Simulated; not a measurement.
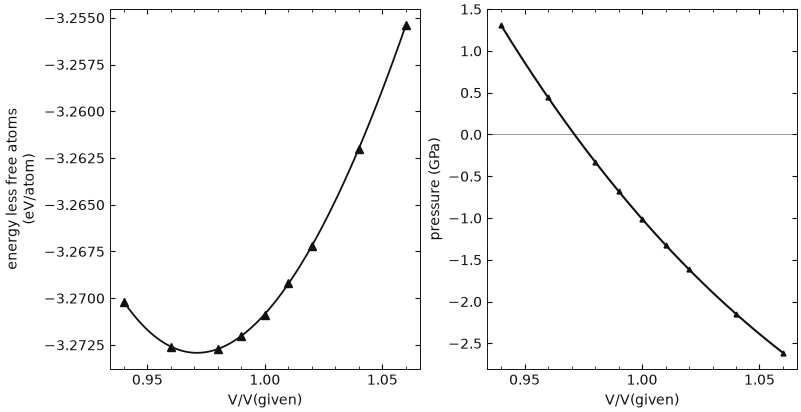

Plotted: energy less free atoms and pressure against V/V(given) for LiPb, space group R-3m (No. 166).

Cell as given: a = 3.542 Å, b = 3.542 Å, c = 3.542 Å, α = 89.50°, β = 89.50°, γ = 89.50°; 2 atoms.

Method: periodic Kohn-Sham DFT of a crystal at fixed atoms, scaled to the stated factor times the given cell; pressure positive in compression, energy less spherical unpolarised free atoms. Level: PBEsol, no spin-orbit coupling.

- method: all-electron LAPW
- relativity: scalar
- k mesh: 10×10×10
- occupations: Fermi–Dirac
- smearing width: 0.03 eV
- basis error target: 1 (meV/atom)
- nucleus: Gaussian

V(given) is 22.21 Å³/atom.

Tabulate the plotted points.

```json
{"V/V(given)": "0.94", "energy less free atoms (eV/atom)": "-3.2702", "pressure (GPa)": "1.307"}
{"V/V(given)": "0.96", "energy less free atoms (eV/atom)": "-3.2726", "pressure (GPa)": "0.443"}
{"V/V(given)": "0.98", "energy less free atoms (eV/atom)": "-3.2727", "pressure (GPa)": "-0.326"}
{"V/V(given)": "0.99", "energy less free atoms (eV/atom)": "-3.2720", "pressure (GPa)": "-0.678"}
{"V/V(given)": "1.00", "energy less free atoms (eV/atom)": "-3.2709", "pressure (GPa)": "-1.010"}
{"V/V(given)": "1.01", "energy less free atoms (eV/atom)": "-3.2692", "pressure (GPa)": "-1.322"}
{"V/V(given)": "1.02", "energy less free atoms (eV/atom)": "-3.2672", "pressure (GPa)": "-1.615"}
{"V/V(given)": "1.04", "energy less free atoms (eV/atom)": "-3.2620", "pressure (GPa)": "-2.147"}
{"V/V(given)": "1.06", "energy less free atoms (eV/atom)": "-3.2554", "pressure (GPa)": "-2.613"}
```

Keep in mind: no spin-orbit coupling on heavy atoms; the atomic fractions, and in a volume scan the shape, are frozen while scaling, which makes layered, chain and framework solids too stiff.

Timing: 8 timed runs behind this (inputs of 2 atoms) took 15 to 19 s of wall time each (median 15 s), on one thread of Arm Neoverse V2. Launch command: `dft run input.yaml --threads 1 --pin off --max-ram 3072MiB --backend cpu --events-out ev --progress --plain --runs-dir out`. The hosts were shared, and the program was a development build.
